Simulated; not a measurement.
## Energy of Pb along a strain of the cell

System: Pb (4 atoms in the cell).
Method: Kohn-Sham DFT of a periodic cell, PBEsol, built-in PAW, no spin polarisation.

The 5 runs differ only in the geometry, by a strain of the cell at fixed fractional positions. Against run 3, the strain is εzz = η. The structure derives from a Materials Project entry.

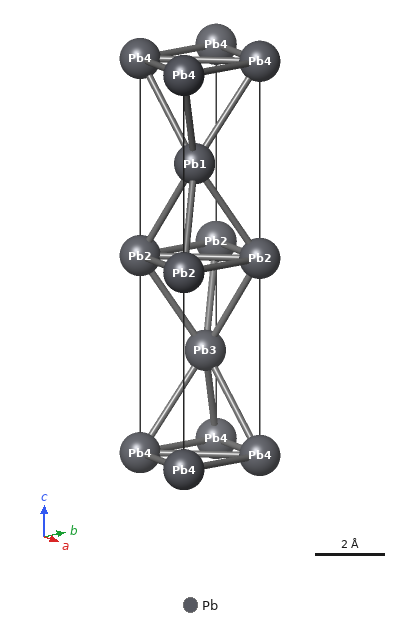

Figure 1. The structure of run 3 (ball-and-stick view of the cell of the calculation, seen slightly off an axis; atoms are numbered from 1 in the order of the input). An atom can appear more than once, as a periodic image.

**Input of run 3**
```yaml
crystal:
  lattice:
    - [3.5243661423, 0.0, 0.0]
    - [-1.7621830712, 3.0521906115, 0.0]
    - [0.0, 0.0, 11.6101942281]
  atoms:
    - { symbol: Pb, position: [0.6666666667, 0.3333333333, 0.75] }
    - { symbol: Pb, position: [0.0, 0.0, 0.5] }
    - { symbol: Pb, position: [0.3333333333, 0.6666666667, 0.25] }
    - { symbol: Pb, position: [0.0, 0.0, 0.0] }
hamiltonian:
  xc: pbesol
  pseudopotentials: { kind: paw }
kpoints:
  mp_grid: { grid: [7, 7, 2] }
scf:
  occupations: { method: fermi_dirac, width: 0.05 }
output:
  forces: true
  stress: true
  eigenvalues: true
```

Command:
```bash
dft run input.yaml --threads 2 --pin off --max-ram 5632MiB --backend cpu --events-out ev --progress --plain --runs-dir out
```

Run 2 differs from it as follows:
```diff
-    - [0.0, 0.0, 11.6101942281]
+    - [0.0, 0.0, 11.3802893919]
```

**Results, with one run withheld**

| run | strain parameter η (%) | free energy per atom, from the lowest run given (meV) | pressure (GPa) |
| --- | --- | --- | --- |
| 1 | −4.9505 | 0.00 | 0.59 |
| 2 | −1.9802 | ? | ? |
| 3 | 0.0000 | 7.82 | −1.64 |
| 4 | 0.9901 | 13.65 | −2.00 |
| 5 | 2.9703 | 28.30 | −2.63 |

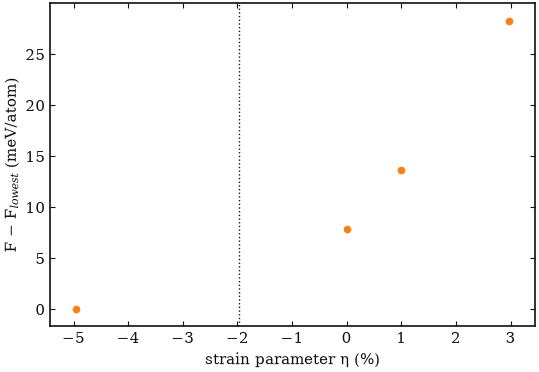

Figure 2. Free energy per atom of the runs given; the dotted line marks run 2.

Estimate the energy of run 2 from the others.

A quadratic polynomial in the coordinate, fitted to the 4 runs given, misses them by at most 0.19 meV per atom. With x = η + 0.2475, it reads F = 6.7995 + 4.5641 x + 0.66262 x² (meV per atom). At run 2 it gives 0.88 meV per atom, and the run itself gives −0.16. The fit has its minimum at η = −3.6915 %. The fit misses that run by 1.04 meV per atom.

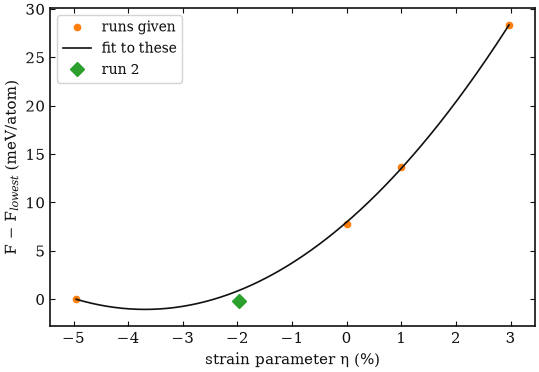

Figure 3. The fit and the withheld run.

**Output, shortened to warnings, some set-up lines, iterations and results (run 2)**
```
Basis set: ecut = 420 eV, 2361 PW (Γ), exchange–correlation on 48×48×160 points (8 copies of the dense FFT grid, shifted against one another)
Symmetry: 24 space group operations
k-points: 16 of 98
Initial density: superposition of atomic densities (neutral atoms: chi_scale 0, normalization atom), corrected by the library's trained network
[...]
SCF iter   1: F=—  HF=-47019.756780 eV  |F-HF|=—  |Δ(HF+E_count)|=         —  Δρ=2.30e-3  dr2=5.96e-3  ethr=1.77e-3  ⟨swp⟩=8.1  Hψ=2743  notcnv=0
SCF iter   2: F=—  HF=-47019.755570 eV  |F-HF|=—  |Δ(HF+E_count)|=   1.21e-3  Δρ=1.25e-3  dr2=2.01e-3  ethr=1.06e-5  ⟨swp⟩=2.4  Hψ=1028  notcnv=0  defer=2
SCF iter   3: F=—  HF=-47019.754898 eV  |F-HF|=—  |Δ(HF+E_count)|=   6.72e-4  Δρ=2.34e-4  dr2=9.17e-5  ethr=3.60e-6  ⟨swp⟩=2.0  Hψ=959  notcnv=0  defer=2
SCF iter   4: F=—  HF=-47019.754883 eV  |F-HF|=—  |Δ(HF+E_count)|=   1.54e-5  Δρ=6.70e-5  dr2=9.66e-6  ethr=1.64e-7  ⟨swp⟩=2.0  Hψ=646  notcnv=0  defer=2
SCF iter   5: F=—  HF=-47019.754881 eV  |F-HF|=—  |Δ(HF+E_count)|=   1.43e-6  Δρ=1.33e-5  dr2=2.85e-7  ethr=1.72e-8  ⟨swp⟩=2.7  Hψ=908  notcnv=0  defer=2
SCF iter   6: F=-47019.754881 eV  HF=-47019.754881 eV  |F-HF|=2.98e-9  |Δ(HF+E_count)|=   1.85e-9  Δρ=3.29e-6  dr2=1.76e-8  ethr=1.79e-10  ⟨swp⟩=7.1  Hψ=2453  notcnv=0
SCF 1 converged in 6 iterations: F = -47019.754881 eV  dr2 = 1.76e-8
SCF converged after 6 iterations
Free energy (F): -47019.754881 eV
Harris-Foulkes:  -47019.754881 eV  (|F-HF|=2.98e-9)
Internal energy: -47019.732715 eV  (E = F + TS)
E sigma→0 (E₀):  -47019.743798 eV
Entropy (-TS):   -0.022166 eV (-5.542 meV/atom)
Fermi energy:    10.865921 eV
--- Per-component energies (eV) ---
  E_band       = -161.504889
  E_kinetic    = 1155.814556
  E_local      = -4092.273037  (includes V_loc(G=0)·N_el)
  E_nonlocal   = 1406.523655
  E_hartree    = 1620.230536
  E_xc         = -876.143176
  E_vxc        = -531.092499  (∫ρ·V_xc dr)
  E_paw        = -41022.209968  (= ΣΔE_a)
  E_vpaw       = -1340.939614  (= ΣTr[D̂ρ^β])
  E_aug_tail   = 0.000183  (compensation charges beyond the density's cutoff)
  E_ewald      = -5211.923931
  E_core_change = 0.248466  (= ΣΔE_core)
  E_smearing   = -0.022166  (= −TS)
  E_closure    = -0.000000  (closes the sum)
  Σ components = -47019.754881   (vs F -47019.754881, Δ=0.00e0)
--- Forces (eV/Å), atoms counted from 1 ---
  atom   1  Pb     0.00000000    -0.00000000     0.00000000
  atom   2  Pb     0.00000000     0.00000000     0.00000000
  atom   3  Pb     0.00000000     0.00000000     0.00000000
  atom   4  Pb    -0.00000000     0.00000000     0.00000000
  max |Σ_I F_I| component: 9.25e-18 eV/Å
--- Stress (GPa, compression-positive) ---
       -0.637289       0.000000       0.000000
        0.000000      -0.637289       0.000000
        0.000000       0.000000      -1.332557
  P = ⅓ Tr σ = -0.8690 GPa (-8.690 kbar)
```

Notes: Spin–orbit coupling is left out, which matters for Pb.

Timing: 5 timed runs behind this (PBEsol single point; inputs of 4 atoms) took 0.97 to 1.1 s of wall time each (median 1 s), on 2 threads of Intel Xeon 6975P-C (Granite Rapids). The hosts were shared, and the program was a development build.
